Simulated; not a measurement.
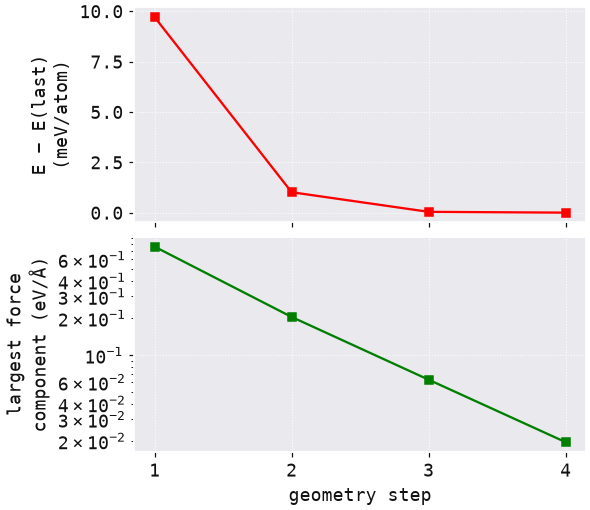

History of a geometry optimisation. Only the atoms move.

System: Al8As7Se (defect cell, 16 atoms in the cell).
Method: DFT PBE, scalar-relativistic, plane waves, PAW; cutoff 420 eV, 2×2×2 k-mesh, Gaussian smearing of 0.01 eV, collinear spins.

Q: How did it end, and what did it gain?

A: The optimisation met its thresholds at geometry 4, counting the start as the first. The energy fell by about 9.7 meV/atom from the first step to the last. The largest force component goes from about 0.76 eV/Å at the start to 0.02 eV/Å at the end.

Time and hardware: the PBE relaxation behind this (16 atoms in its input) took 27 s (wall time) on 4 threads of Arm Neoverse V1, with a peak memory of 1.1 GiB. The host was shared, so the time is rough. The program was a development build.
